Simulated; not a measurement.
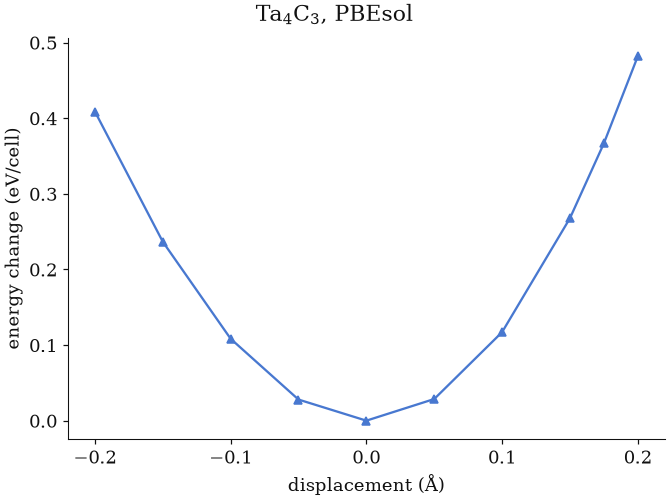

The figure shows the energy change against displacement for Ta₄C₃, space group R3m (No. 160).

The given structure:
```xyz
7
Lattice="1.5516 0.8958 10.1645 -1.5516 0.8958 10.1645 0.0000 -1.7917 10.1645" Properties=species:S:1:pos:R:3 pbc="T T T"
Ta    0.0000    0.0000   11.3854
Ta    0.0000    0.0000   19.0420
Ta    0.0000    0.0000    6.3920
Ta    0.0000    0.0000   24.2240
C     0.0000    0.0000   15.3259
C     0.0000    0.0000   30.3721
C     0.0000    0.0000    2.5779
```

Calculation: one atom of a crystal moved along a line, all else fixed, by plane-wave density functional theory with PAW datasets, free energies less that of the undisturbed cell; scalar-relativistic. Level: PBEsol, no spin polarisation.

wave cutoff 420 eV; k mesh 12×12×12; occupations Gaussian; smearing width 0.15 eV; k shift (0, 0, 0) (mesh steps); start relaxed; moved atom 4; direction (0, 0, 1) (Cartesian unit vector).

Q: Does the undistorted structure sit at the bottom of the curve?

A: Yes: the energy rises on both sides of the starting structure, which is therefore a minimum along this path.

Q: What does the calculation give for the harmonic force constant k (E = k x²/2 near the start)?

A: 22.6 eV/Å².

Time and hardware: 10 of the runs behind this (PBEsol single point; inputs of 7 atoms) took 49 to 54 s of wall time each (median 52 s), on 2 threads of Intel Xeon at 2.5 GHz (Skylake/Cascade Lake). Launch command: `dft run input.yaml --threads 2 --pin off --max-ram 5120MiB --backend cpu --events-out ev --progress --plain --runs-dir out`. The hosts were shared, so the times are rough. The program was a development build.
